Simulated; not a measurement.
# Single-point calculation, with input and output: SnGe$_{2}$

SnGe$_{2}$ (I4/mcm, 6 atoms in the cell), computed with DFT PBE, scalar-relativistic, plane waves, PAW, no spin polarisation.

The structure was made by swapping elements on the sites of another compound; it need not be a known phase. It belongs to a series of runs on one base structure; here: Fe -> Sn on all its sites. Figures and captions count atoms from 1; the log counts them from 0 in places.

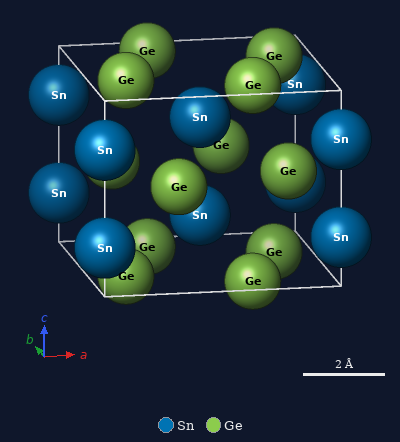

Figure 1. The structure (spheres-only view of the cell 2 times as large as that of the calculation, set on its symmetry axes, seen slightly off an axis).

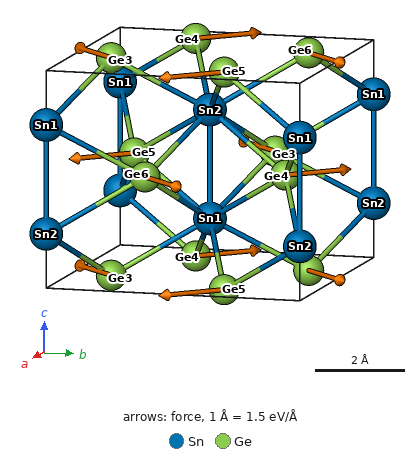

Figure 2. Forces on the atoms as orange arrows (ball-and-stick view of the cell 2 times as large as that of the calculation, set on its symmetry axes, seen slightly off an axis; atoms are numbered from 1 in the order of the input). The largest act on all 4 Ge atoms (2.57 eV/Å). The geometry is not a stationary point of this energy.

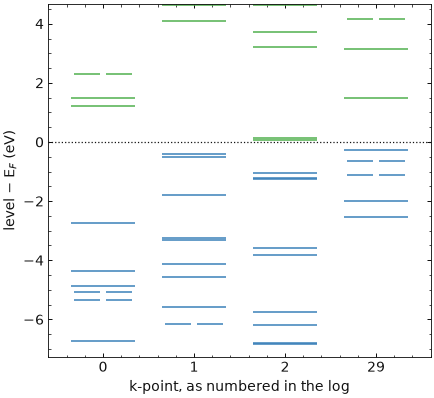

Figure 3. Kohn–Sham levels near the Fermi level (dotted) at the few k-points that the log prints; levels within 0.02 eV of each other stand side by side. The system is metallic on the full mesh.

These pictures come from the run below.

The input:
```yaml
crystal:
  lattice:
    - [-2.9925295941, 2.9925295941, 2.5015839113]
    - [2.9925295941, -2.9925295941, 2.5015839113]
    - [2.9925295941, 2.9925295941, -2.5015839113]
  atoms:
    - { symbol: Sn, position: [0.75, 0.75, 0.0] }
    - { symbol: Sn, position: [0.25, 0.25, 0.0] }
    - { symbol: Ge, position: [0.1561922679, 0.6561922679, 0.8123845358] }
    - { symbol: Ge, position: [0.3438077321, 0.1561922679, 0.5] }
    - { symbol: Ge, position: [0.6561922679, 0.8438077321, 0.5] }
    - { symbol: Ge, position: [0.8438077321, 0.3438077321, 0.1876154642] }
basis:
  ecutwfc: 420
kpoints:
  mp_grid: { grid: [6, 6, 6] }
hamiltonian:
  xc: pbe
scf:
  occupations: { method: gaussian, width: 0.1 }
output:
  forces: true
  stress: true
  eigenvalues: true
```

Launched with:
```bash
dft run input.yaml --threads 2 --pin off --max-ram 5120MiB --backend cpu --events-out ev --progress --plain --runs-dir out
```

What the program printed:
```
Engine: dft, aarch64-unknown-linux-gnu
Pseudopotentials: kind: paw
Pseudopotential: Sn, paw, valence charge 14, recommended cutoff 420 eV (normal), Sn.paw
Pseudopotential: Ge, paw, valence charge 14, recommended cutoff 420 eV (normal), Ge.paw
Functional definition: PBE
  parameter kappa = 0.804
  parameter beta = 0.06672455060314922
  exchange = pbe_x(kappa = kappa, mu = beta*pi^2/3)
  correlation = pbe_c(beta = beta)
Crystal: 6 atoms, lattice volume = 89.609 Å³
Basis set: ecut = 420 eV, 1745 PW (Γ), exchange–correlation on 72×72×72 points (8 copies of the dense FFT grid, shifted against one another)
Bands: 51, of which v1, the nominal top of the filled ones, is band 42 counted from 1 (41 counted from 0)
Symmetry: 16 space group operations
Space group: I4/mcm (ITA 140), of the structure as read, at distance tolerance 4.5e-5 Å
k-points: 30 of 216
Non-local potential: Sn, projectors of the file, l = 0: 2, l = 1: 2, l = 2: 2, l = 3: 2
Non-local potential: Ge, projectors of the file, l = 0: 2, l = 1: 2, l = 2: 3, l = 3: 1
PAW form: soft (Blöchl's): semilocal exchange-correlation on the pseudo side does not see the compensation charge
PAW one-centre angular grid: Sn, 590 points (default); XC on 64 Gauss nodes
PAW one-centre angular grid: Ge, 590 points (default); XC on 64 Gauss nodes
Initial density: superposition of atomic densities (neutral atoms: chi_scale 0, normalization atom), corrected by the library's trained network
Initial wavefunctions: pseudopotential atomic-orbital guess
Functional: x = pbe(κ = 0.804, μ = 0.2195149727645171), c = pbe(β = 0.06672455060314922)
SCF iter   1: F=—  HF=-29217.398047 eV  |F-HF|=—  |Δ(HF+E_count)|=         —  Δρ=2.62e-3  dr2=6.97e-3  ethr=1.77e-3  ⟨swp⟩=7.8  Hψ=6368  notcnv=0  defer=10
preconditioner: auto → Kerker (q_TF=auto, 2.699 Å⁻¹)  [metal: Δε(μ)=0.087 eV  Ē_g=22.755 eV  σ=0.100 eV  W_gap=0.42  n_scr=34 (ndim 8)  ℏωp=36.0 eV  f_vac=0.000  D(μ)=1.66/eV (n_scr^D=12)]
SCF iter   2: F=—  HF=-29217.393915 eV  |F-HF|=—  |Δ(HF+E_count)|=   4.13e-3  Δρ=1.97e-3  dr2=3.48e-3  ethr=8.29e-6  ⟨swp⟩=2.0  Hψ=2936  notcnv=0  defer=12
SCF iter   3: F=—  HF=-29217.393329 eV  |F-HF|=—  |Δ(HF+E_count)|=   5.85e-4  Δρ=1.00e-3  dr2=1.28e-3  ethr=4.14e-6  ⟨swp⟩=2.0  Hψ=2112  notcnv=0  defer=12
SCF iter   4: F=—  HF=-29217.393078 eV  |F-HF|=—  |Δ(HF+E_count)|=   2.51e-4  Δρ=4.59e-4  dr2=7.38e-5  ethr=1.52e-6  ⟨swp⟩=2.0  Hψ=1812  notcnv=0  defer=12
SCF iter   5: F=—  HF=-29217.393016 eV  |F-HF|=—  |Δ(HF+E_count)|=   6.20e-5  Δρ=1.11e-4  dr2=5.60e-6  ethr=8.79e-8  ⟨swp⟩=2.0  Hψ=2709  notcnv=0  defer=12
SCF iter   6: F=—  HF=-29217.393018 eV  |F-HF|=—  |Δ(HF+E_count)|=   1.54e-6  Δρ=1.08e-5  dr2=1.07e-7  ethr=6.67e-9  ⟨swp⟩=2.0  Hψ=2708  notcnv=0  defer=12
SCF iter   7: F=-29217.393018 eV  HF=-29217.393018 eV  |F-HF|=4.67e-9  |Δ(HF+E_count)|=   2.70e-8  Δρ=2.51e-6  dr2=7.68e-9  ethr=1.19e-10  ⟨swp⟩=8.6  Hψ=5754  notcnv=0
SCF 1 converged in 7 iterations: F = -29217.393018 eV  dr2 = 7.68e-9
  greatest PAW one-centre occupation: 0.998 electrons in one spin orbital (limit 2), on the Ge atom at site 4 (counted from 0), in its partial waves of l = 2
SCF converged after 7 iterations
Free energy (F): -29217.393018 eV
Harris-Foulkes:  -29217.393018 eV  (|F-HF|=4.67e-9)
Internal energy: -29217.384511 eV  (E = F + TS)
E sigma→0 (E₀):  -29217.388764 eV
Entropy (-TS):   -0.008507 eV (-1.418 meV/atom)
Fermi energy:    17.845795 eV
--- Per-component energies (eV) ---
  E_band       = -120.433319
  E_kinetic    = 863.823646
  E_local      = -8730.184138  (includes V_loc(G=0)·N_el)
  E_nonlocal   = 1605.406812
  E_hartree    = 4280.904246
  E_xc         = -1088.705957
  E_vxc        = -478.865604  (∫ρ·V_xc dr)
  E_paw        = -16342.916268  (= ΣΔE_a)
  E_vpaw       = -1942.421719  (= ΣTr[D̂ρ^β])
  E_aug_tail   = 0.001177  (compensation charges beyond the density's cutoff)
  E_ewald      = -9805.714028
  E_smearing   = -0.008507  (= −TS)
  E_closure    = -0.000000  (closes the sum)
  Σ components = -29217.393018   (vs F -29217.393018, Δ=0.00e0)
--- Forces (eV/Å), atoms counted from 1 ---
  atom   1  Sn    -0.00000000     0.00000000     0.00000000
  atom   2  Sn    -0.00000000     0.00000000    -0.00000000
  atom   3  Ge    -1.81519738    -1.81519738    -0.00000000
  atom   4  Ge    -1.81519738     1.81519738    -0.00000000
  atom   5  Ge     1.81519738    -1.81519738     0.00000000
  atom   6  Ge     1.81519738     1.81519738     0.00000000
  max |Σ_I F_I| component: 6.66e-16 eV/Å
--- Stress (GPa, compression-positive) ---
       68.080090       0.000000       0.000000
        0.000000      68.080090      -0.000000
        0.000000       0.000000      91.017394
  P = ⅓ Tr σ = 75.7259 GPa (757.259 kbar)
--- Band table (eV; the first three rows and the last of 30) ---
  k-point 0: bands = ["-7.4175", "-7.3953", "-7.3705", "-7.3705", "-7.3623", "-7.3360", "-7.3360", "-7.3338", "-7.3197", "-7.3111", "-7.3111", "-7.2904", "-7.2890", "-7.2865", "-7.2692", "-7.2692", "-7.2564", "-7.2172", "-7.2140", "-7.2140", "-5.9396", "-5.3461", "-5.3461", "-4.9106", "-4.8356", "-4.7295", "-4.6704", "-4.5485", "-4.5485", "-4.2095", "1.4255", "9.8912", "9.8912", "9.9938", "10.1463", "11.1243", "12.5076", "12.5076", "12.7748", "12.7748", "12.9841", "13.4704", "15.1196", "19.0483", "19.3473", "20.1429", "20.1429", "23.5873", "25.7609", "27.1001", "27.1001"]
  k-point 1: bands = ["-7.4102", "-7.4030", "-7.3758", "-7.3591", "-7.3586", "-7.3477", "-7.3385", "-7.3267", "-7.3238", "-7.3227", "-7.3041", "-7.3026", "-7.2905", "-7.2791", "-7.2710", "-7.2647", "-7.2571", "-7.2145", "-7.2141", "-7.2107", "-5.9423", "-5.3420", "-5.3418", "-4.8952", "-4.8325", "-4.7208", "-4.6784", "-4.5534", "-4.5471", "-4.2156", "1.6587", "7.7578", "9.3627", "10.2139", "10.4335", "11.6915", "11.7005", "12.2708", "13.2808", "13.7130", "14.5152", "14.5823", "16.0610", "17.3517", "17.4253", "21.9257", "22.4780", "23.4921", "24.4514", "25.0157", "26.1311"]
  k-point 2: bands = ["-7.4071", "-7.3940", "-7.3898", "-7.3637", "-7.3593", "-7.3420", "-7.3417", "-7.3292", "-7.3198", "-7.3171", "-7.3151", "-7.2974", "-7.2935", "-7.2907", "-7.2765", "-7.2724", "-7.2486", "-7.2159", "-7.2054", "-7.2038", "-5.9475", "-5.3340", "-5.3328", "-4.8646", "-4.8266", "-4.7015", "-4.6948", "-4.5649", "-4.5445", "-4.2274", "2.3369", "5.6403", "8.7413", "10.0203", "11.0010", "11.0490", "11.6567", "12.1093", "14.0251", "14.2741", "16.6039", "16.6415", "16.7850", "17.9135", "17.9722", "21.0542", "21.5651", "22.4935", "22.8397", "23.8811", "25.1094"]
  k-point 29: bands = ["-7.4045", "-7.3764", "-7.3764", "-7.3752", "-7.3588", "-7.3588", "-7.3454", "-7.3398", "-7.3283", "-7.3261", "-7.3261", "-7.3200", "-7.3185", "-7.2868", "-7.2839", "-7.2715", "-7.2022", "-7.2022", "-7.1974", "-7.1974", "-5.9610", "-5.3109", "-5.3109", "-4.8274", "-4.7874", "-4.7273", "-4.6557", "-4.5669", "-4.5669", "-4.2654", "4.7538", "5.9488", "5.9488", "7.0152", "7.4632", "8.9057", "15.3178", "15.8476", "16.7362", "16.7362", "17.1913", "17.1913", "17.5799", "19.3418", "20.9854", "21.9935", "21.9935", "22.5800", "23.3366", "23.3366", "24.4500"]
```

Key numbers:

| quantity | value |
| --- | --- |
| outcome | converged |
| space group (tolerance 0.01 Å) | I4/mcm (140) |
| electrons treated | 84 |
| free energy | −29217.3930 eV |
| Fermi energy | 17.846 eV |
| gap on the k-point mesh | none (metallic) |
| pressure | 75.73 GPa |
| largest force (length of the vector) | 2.567 eV/Å |
| hardware | 2 threads of Arm Neoverse V1, 24 GiB of memory available, shared host |
| wall time | 4.3 s (CPU time 8.5 s) |
| peak memory | 0.44 GiB |

The cell is under a pressure of 76 GPa at this level, so it is not at its volume of zero pressure.
